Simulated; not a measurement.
**Run report: MoP, elastic-constant calculation**

MoP (2 atoms in the cell), set up with DFT, r2SCAN, all-electron LAPW, scalar-relativistic; elastic constants from stresses of strained cells.

The structure derives from an entry of the Crystallography Open Database.

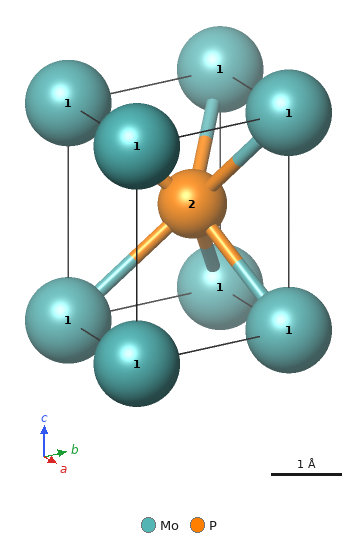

**Figure 1.** The structure as given in the input (ball-and-stick view of the cell of the calculation, seen slightly off an axis; atoms are numbered from 1 in the order of the input). Near neighbours in the crystal (not all of them lie inside the picture): Mo has 6 P at 2.45 Å; P has 6 Mo at 2.45 Å.

## The input
```yaml
crystal:
  lattice:
    - [3.23557228055, 0.0, 0.0]
    - [-1.61778614027, 2.80208779073, 0.0]
    - [0.0, 0.0, 3.18112938563]
  atoms:
    - { symbol: Mo, position: [0.0, 0.0, 0.0] }
    - { symbol: P, position: [0.333333333333, 0.666666666667, 0.5] }
kpoints:
  mp_grid: { grid: [18, 18, 16] }
scf:
  occupations: { method: fermi_dirac, width: 0.08 }
hamiltonian:
  xc: r2scan
  pseudopotentials: { kind: all_electron, lapw: { basis_error: 0.0005 } }
elastic:
  mode: relaxed_ion
  stencil: two_point
  amplitude: 0.008
```

Machine: 1 thread of Arm Neoverse V2, 24 GiB of memory available, shared host.

Launched with:
```bash
dft run input.yaml --threads 1 --pin off --max-ram 2560MiB --backend cpu --events-out ev --progress --plain --runs-dir out
```

## What the program printed
```
LAPW: plane waves up to 8.807 Å⁻¹, error target 5.0e-4 eV per atom; small_component_spin mean_spin; P in spheres of 1.074 Å, 13 of its electrons in bands, Dirac shells []; Mo in spheres of 1.306 Å, 30 of its electrons in bands, Dirac shells [] (how accurate: hamiltonian.pseudopotentials.lapw.basis_error, Limitations)
Engine: dft, aarch64-unknown-linux-gnu
Pseudopotentials: kind: all_electron
Pseudopotential: Mo, LAPW, valence charge 30, lapw/all_electron/scalar/gaussian/Mo, Koelling and Harmon's equation, gaussian nucleus
Pseudopotential: P, LAPW, valence charge 13, lapw/all_electron/scalar/gaussian/P, Koelling and Harmon's equation, gaussian nucleus
Functional definition: r2SCAN
  parameter k0 = 0.174
  parameter k1 = 0.065
  parameter a1 = 4.9479
  exchange = r2scan_x(k0 = k0, k1 = k1, a1 = a1)
  correlation = r2scan_c
Error: memory limit exceeded: the `scf loop` phase of `strained cell` needs 2.87 GiB against the run's memory maximum of 2.50 GiB; largest carriers: full-potential basis 1.16 GiB, full-potential states 0.89 GiB, wavefunctions 0.38 GiB, unmodelled-tail allowance 0.28 GiB, density mixer 0.08 GiB; a smaller basis.ecutwfc or, where none is typed, a larger hamiltonian.pseudopotentials.lapw.basis_error lowers the `full-potential` rows, and so do fewer k-points and bands; a later phase of this entry needs more than this one; wavefunction blocks cannot be spilled: a `elastic` calculation is not among those that spill (`scf`, `evaluate`, and `md` and `relax` at a fixed cell)
with nothing else changed it takes a maximum of at least 2.88 GiB, with nothing to spare, and 3.16 GiB leaves up to a tenth: --max-ram 3.16GiB where that set the maximum, else more of the term that did, and with no share typed, where 3.16 GiB is over 0.88 of the host's memory or its container's limit, a share of 0.88 or more that holds the maximum too (--max-ram-frac F), where one does; The budget is ten elevenths of this run's memory maximum, which was set by `override`, `--max-ram`. Only more of that lifts it, as far as the next of its terms, where there is one: `probe`, the memory found free on the host or within its container's limit (plus what this process already holds); `hard-limit-fraction`, `--max-ram-frac`'s share of the host's memory or its container's limit, at most the whole. Or run on fewer --threads (every phase holds memory for each worker), or reduce the deck (k-points, bands, cutoff, basis.xc_grid; a resume cannot: its deck is fixed); --dry-run prints the memory plan (there is none under scf.eigensolver.kind: dense, nor of a phonons: deck that is refused for the q-mesh of its integrals; under relax.cell it leaves out what runs after the relaxation; the manual's page Python interface lists what else it leaves out, under The engine at run.memory_plan())
```

## Outcome

- outcome: refused by the program
- space group (tolerance 0.01 Å): P-6m2 (187)

## Diagnosis

The program refused the input: “memory limit exceeded: the `scf loop` phase of `strained cell` needs 2.87 GiB against the run's memory maximum of 2.50 GiB; largest carriers: full-potential basis 1.16 GiB, full-potential states 0.89 GiB, wavefunctions 0.38 GiB, unmodelled-tail allowance 0.28 GiB, density mixer 0.08 GiB …”

Run time: the r2SCAN elastic-constant run behind this (2 atoms in its input) lasted 2 s of wall time on one thread of Arm Neoverse V2. The machine was shared, and the program was a development build.
